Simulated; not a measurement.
# BAs: what the fields show

```cif
data_structure
_symmetry_space_group_name_H-M 'P 1'
_symmetry_Int_Tables_number 1
_cell_length_a 3.3778
_cell_length_b 3.3778
_cell_length_c 5.1592
_cell_angle_alpha 90.000
_cell_angle_beta 90.000
_cell_angle_gamma 90.000
_cell_volume 58.87
loop_
_atom_site_label
_atom_site_type_symbol
_atom_site_fract_x
_atom_site_fract_y
_atom_site_fract_z
_atom_site_occupancy
B1 B 0.00000 0.00000 0.00000 1
B2 B 0.50000 0.50000 0.50000 1
As1 As 0.00000 0.50000 0.25000 1
As2 As 0.50000 0.00000 0.75000 1
```

Space group I-4m2; changed on purpose from its base cell (strain +0.000 along x and y, +0.080 along z, atoms carried along); computed pressure about −7 GPa in this cell.

The calculation used DFT PBE, scalar-relativistic, plane waves, PAW.

In a PAW calculation such maps are meaningful between the atoms, not at the nuclei.

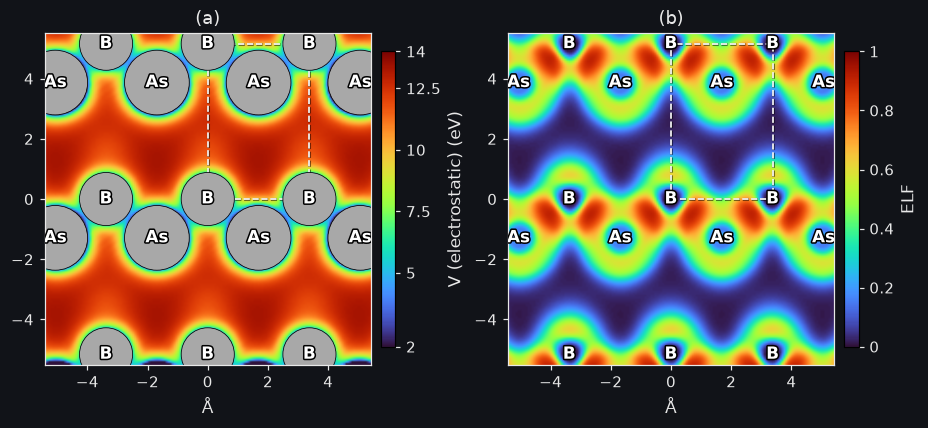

Figure 1. (a) electrostatic potential energy of an electron; (b) electron localisation function on the (010) plane of the conventional cell. Grey discs cover the atomic cores in the potential map.

Question: Interpret the plot.

Answer: The plane passes through B and As nuclei.
B–As (2.13 Å): the ELF peaks at about 0.90 between the atoms, as expected for a shared electron pair.
Outside the cores the potential energy rises away from the atoms and is highest about 2.1 Å from the nearest atoms; its zero is arbitrary.

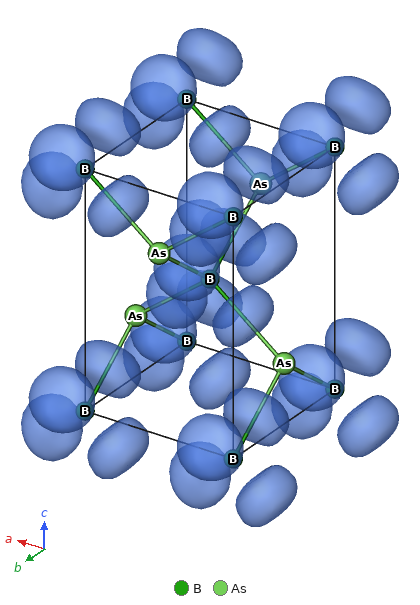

Figure 2. Isosurface of the ELF at 0.7 (blue), seen at an oblique angle. Core shells and regions of very low density are left out. Sticks mark near contacts.

Question: What do the ELF domains correspond to?

Answer: The surface consists of eight regions between bonded As–B atoms (shared pairs), counted in one cell of 4 atoms. Any copies at cell faces, edges or corners count once.

Question: Does the calculation give a band gap?

Answer: It is gapped, with a Kohn–Sham gap of 0.71 eV on the k-point mesh, an upper bound to the gap of this method.

Cost: the PBE single point behind this (2 atoms in its input) took 5.7 s of wall time on one thread of Arm Neoverse V1, with a peak memory of 0.33 GiB. Launch command: `dft run input.yaml --threads 1 --pin off --max-ram 2560MiB --backend cpu --events-out ev --progress --plain --runs-dir out`. The host was shared with other jobs. The program was a development build.
